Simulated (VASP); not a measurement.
# A series of single points on TaCo3

System: TaCo3 (Pm-3m, 4 atoms in the cell).
Method: Kohn-Sham DFT of a periodic cell, r2SCAN, VASP PAW PBE potentials, recommended, spin-polarised (VASP 6.6.1).

The 7 runs differ only in the geometry, by an even scaling of the cell at fixed fractional positions. The structure derives from an entry of the Crystallography Open Database.

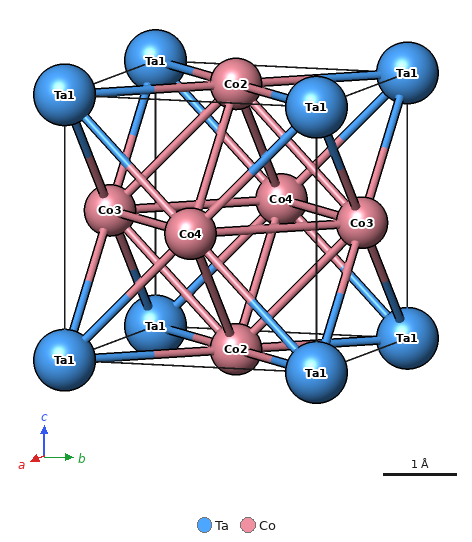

Figure 1. The structure of run 4 (ball-and-stick view of the cell of the calculation, seen slightly off an axis; atoms are numbered from 1 in the order of the input).

### INCAR of run 4
```
SYSTEM = TaCo3
  PREC = Accurate
  ENCUT = 520
  EDIFF = 1E-6
  ISMEAR = -1
  SIGMA = 0.05
  LREAL = .FALSE.
  LASPH = .TRUE.
  NELM = 120
  ALGO = Normal
  ISIF = 2
  LWAVE = .FALSE.
  LCHARG = .FALSE.
  ISPIN = 2
  MAGMOM = 0 2 2 2
  LORBIT = 11
  LMAXMIX = 4
  METAGGA = R2SCAN
  LMIXTAU = .TRUE.
  NBANDS = 31
```

### KPOINTS of run 4
```
Automatic mesh
0
G
  7 7 7
  0 0 0
```

### POSCAR of run 4
```
TaCo3
1.0
    3.6700000000      0.0000000000      0.0000000000
    0.0000000000      3.6700000000      0.0000000000
    0.0000000000      0.0000000000      3.6700000000
Ta Co
1 3
Direct
    0.0000000000      0.0000000000      0.0000000000
    0.5000000000      0.5000000000      0.0000000000
    0.5000000000      0.0000000000      0.5000000000
    0.0000000000      0.5000000000      0.5000000000
```

Command:
```bash
cat potpaw_PBE.64/Ta_pv/POTCAR potpaw_PBE.64/Co/POTCAR > POTCAR
mpirun -np 1 vasp_std > vasp.out
```

Run 3 has the same physical settings and fractional positions; its lattice vectors (Å) are:
```
   3.645368    0.000000    0.000000
   0.000000    3.645368    0.000000
   0.000000    0.000000    3.645368
```

### Results, with one run withheld

```csv
run,volume per atom (Å³),"free energy per atom, from the lowest run given (meV)",pressure (GPa)
1,11.616,4.46,5.63
2,11.863,0.00,0.09
3,12.111,?,?
4,12.358,14.44,−9.21
5,12.605,31.61,−13.07
6,12.852,54.42,−16.53
7,13.099,82.26,−19.59
```

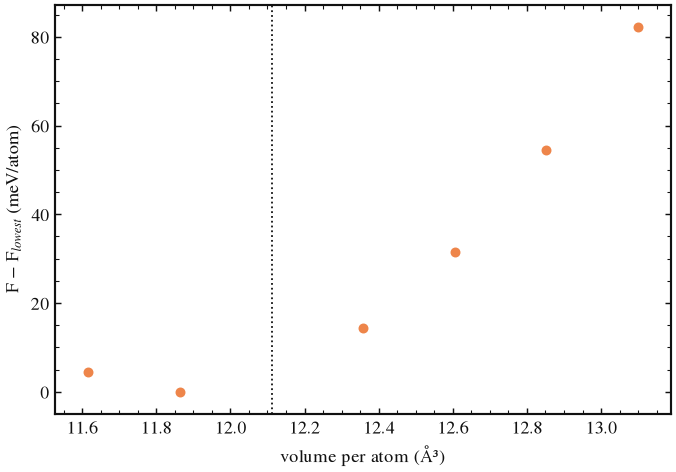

Figure 2. Free energy per atom of the runs given; the dotted line marks run 3.

Fit the runs given and predict run 3.

A cubic polynomial in V^(−2/3) (the Birch–Murnaghan form), fitted to the 6 runs given, misses them by under 0.01 meV per atom. With x = V^(−2/3) − 0.18686 Å⁻², it reads F = 15.731 − 5904.9 x + 5.4851e+05 x² + 1.0289e+06 x³ (meV per atom). At run 3 it gives 3.64 meV per atom, and the run itself gives 3.63. The slope of the fit gives a pressure −dF/dV of −4.78 GPa there, and the run prints −4.82 GPa. The fit has its minimum at 11.871 Å³ per atom, where V d²F/dV² gives 250 GPa: the bulk modulus at this level, since symmetry fixes the shape and the positions.

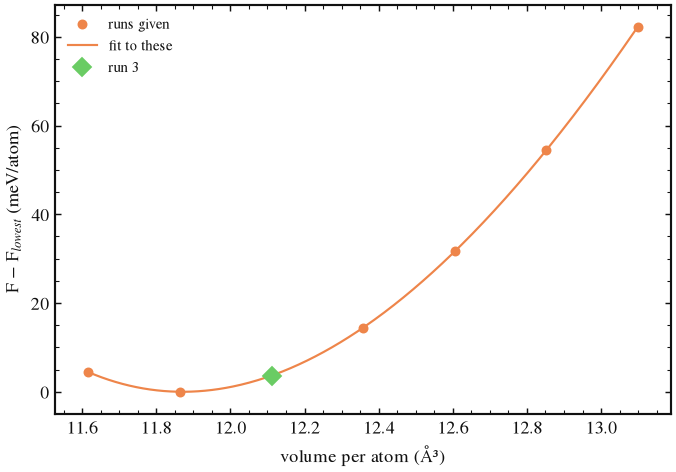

Figure 3. The fit and the withheld run.

### OSZICAR and lines of OUTCAR (run 3)
```
N       E                     dE             d eps       ncg     rms          rms(c)
DAV:   1     0.234509937793E+03    0.23451E+03   -0.18630E+04  2080   0.192E+03
DAV:   2    -0.791409201013E+02   -0.31365E+03   -0.30373E+03  2082   0.414E+02
DAV:   3    -0.988378963156E+02   -0.19697E+02   -0.18467E+02  2360   0.121E+02
DAV:   4    -0.997213265635E+02   -0.88343E+00   -0.86509E+00  2476   0.235E+01
DAV:   5    -0.997502863053E+02   -0.28960E-01   -0.28919E-01  2636   0.406E+00    0.294E+01
DAV:   6    -0.102154695666E+03   -0.24044E+01   -0.10586E+02  2342   0.152E+02    0.333E+01
DAV:   7    -0.885752064452E+02    0.13579E+02   -0.49471E+01  2620   0.792E+01    0.730E+00
DAV:   8    -0.887067804132E+02   -0.13157E+00   -0.29815E+00  3094   0.158E+01    0.455E+00
DAV:   9    -0.885804220946E+02    0.12636E+00   -0.55185E-01  2652   0.984E+00    0.194E+00
DAV:  10    -0.885893067841E+02   -0.88847E-02   -0.68568E-02  3020   0.273E+00    0.895E-01
DAV:  11    -0.885955334232E+02   -0.62266E-02   -0.23099E-02  2818   0.177E+00    0.398E-01
DAV:  12    -0.885956676231E+02   -0.13420E-03   -0.44327E-03  2682   0.814E-01    0.165E-01
DAV:  13    -0.885957372149E+02   -0.69592E-04   -0.39219E-04  2780   0.209E-01    0.785E-02
DAV:  14    -0.885957564826E+02   -0.19268E-04   -0.63425E-05  2684   0.873E-02    0.308E-02
DAV:  15    -0.885957515248E+02    0.49578E-05   -0.20578E-05  3170   0.554E-02    0.135E-02
DAV:  16    -0.885957486128E+02    0.29120E-05   -0.68559E-06  3040   0.314E-02    0.602E-03
DAV:  17    -0.885957489274E+02   -0.31466E-06   -0.12657E-06  2366   0.131E-02    0.391E-03
DAV:  18    -0.885957487086E+02    0.21883E-06   -0.38192E-07  1708   0.885E-03    0.206E-03
DAV:  19    -0.885957486544E+02    0.54195E-07   -0.12738E-07  1154   0.382E-03
   1 F= -.88595749E+02 E0= -.88584078E+02  d E =-.233418E-01  mag=     1.8010
[... from OUTCAR:]
  free energy    TOTEN  =       -88.59574865 eV
  energy without entropy =      -88.57240686  energy(sigma->0) =      -88.58407775
 E-fermi :   8.9647     XC(G=0): -14.5871     alpha+bet :-16.8565
  free  energy   TOTEN  =       -88.5957486544 eV
  energy  without entropy=      -88.5724068555  energy(sigma->0) =      -88.58407775
```

Notes: Spin–orbit coupling is left out, which matters for Ta.

Wall time of the runs with 4 atoms in the input: r2SCAN equation of state (6 runs), 2.9 to 3.7 min each; r2SCAN single point, 3.7 min. They ran on one MPI rank of Intel Xeon Platinum 8259CL (Skylake/Cascade Lake). This isn't a like-for-like benchmark. The hosts were shared with other jobs, which can slow a run.
